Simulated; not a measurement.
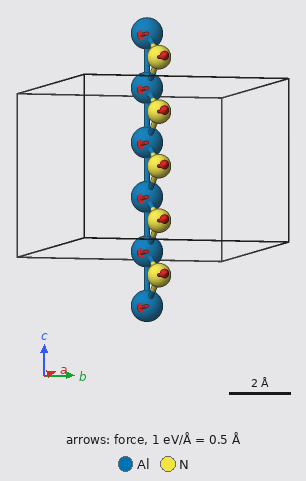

Starting geometry of a wire of composition AlN with the computed forces as red arrows. Style: ball-and-stick. Shown: the 3 repeat of the cell, with the vacuum cut short, from a free direction.

Case: strip chain of atoms.

Method: DFT PBEsol, scalar-relativistic, plane waves, PAW.

Input file:
```yaml
crystal:
  lattice:
    - [10.5, 0.0, 0.0]
    - [0.0, 9.3, 0.0]
    - [0.0, 0.0, 1.8082625634]
  atoms:
    - { symbol: Al, position: [0.4268896538, 0.5, 0.0], spin: 0.5 }
    - { symbol: "N", position: [0.5731103462, 0.5, 0.5], spin: 0.5 }
basis:
  ecutwfc: 420
kpoints:
  mp_grid: { grid: [1, 1, 35] }
hamiltonian:
  xc: pbesol
scf:
  occupations: { method: gaussian, width: 0.05 }
output:
  forces: true
  stress: true
  eigenvalues: true
  populations: true
  write_density: true
  write_potential: true
  elf: true
  volumetric_format: npy
magnetization:
  spin_polarized: true
relax:
  adjacent_minimum: "off"
  f_tol: 0.01
  max_steps: 45
  cell: { fix: [a, b, alpha, beta, gamma], stress_tol: 0.03 }
```

Command:
```bash
dft run input.yaml --threads 2 --pin off --max-ram 5120MiB --backend cpu --events-out ev --progress --plain --runs-dir out
```

Is this structure relaxed? If not, where do the atoms go?

Answer. It isn't relaxed: the largest force vector, on N atoms, is 1.95 eV/Å. Measured relative to the changing cell, the final displacements run against the starting forces (cosine between the two patterns −1.00). Over 25 accepted moves (29 points after the start) the energy falls by 5.998 eV per cell of the calculation. The largest force component goes from 2 to 0.00048 eV/Å. The line search rejected the trial step at point 16 of the run, counted from 0. The SCF was repeated 3 times at an unchanged geometry on a basis and grid sized afresh for the cell, which shifted the energy by 1.477 eV per cell of the calculation at most. The largest moves relative to the structure's centre, 0.77 Å, are those of Al1 and N2. By element the largest moves are Al 0.77 Å, N 0.77 Å. Along the periodic axis the drawn cell goes c 5.425 → 10.102 Å (+86.2 %). Some distances before and after: N2–N2 1.808 → 3.367 Å, Al1–Al1 1.808 → 3.367 Å, Al1–N2 1.782 → 1.684 Å. Near contacts open: Al1–Al1 (1.81 → 3.37 Å). Bond angles that change, for instance: N2–Al1–N2 61.0° → 180.0°, Al1–N2–Al1 61.0° → 180.0°. The program noted that the starting moments weren't kept. The run may lie on a higher electronic state than the lowest, so the end point isn't shown to be the ground-state structure. Cost: 10 min on 2 threads of Intel(R) Xeon(R) Processor @ 2.50GHz (Skylake/Cascade Lake), with other jobs on the host, peak memory 0.58 GiB.
